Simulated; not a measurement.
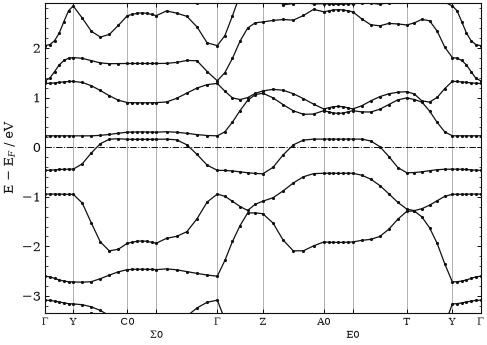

What does this figure show?

Band structure of FeHO2, space group Cmcm (No. 63), 8 atoms in the cell, cell charge −1 e. Level of theory: DFT with r2SCAN, PAW plane waves, spin-polarised, 5×6×6 k mesh, Fermi-Dirac smearing of 0.024 eV. Energies are counted from the Fermi level. The path runs straight from each named point to the next. The path has few k points, so lines between them are rough.

A metal: bands cross the Fermi level along this path. At Σ0 the nearest levels lie 1.94 eV below and 0.16 eV above the Fermi level.

The cell carries a charge of -1 e on a uniform background.

Run time: the run behind this (8 atoms in its input) needed 91 s of wall time on one thread (processor not recorded). The program was a development build.
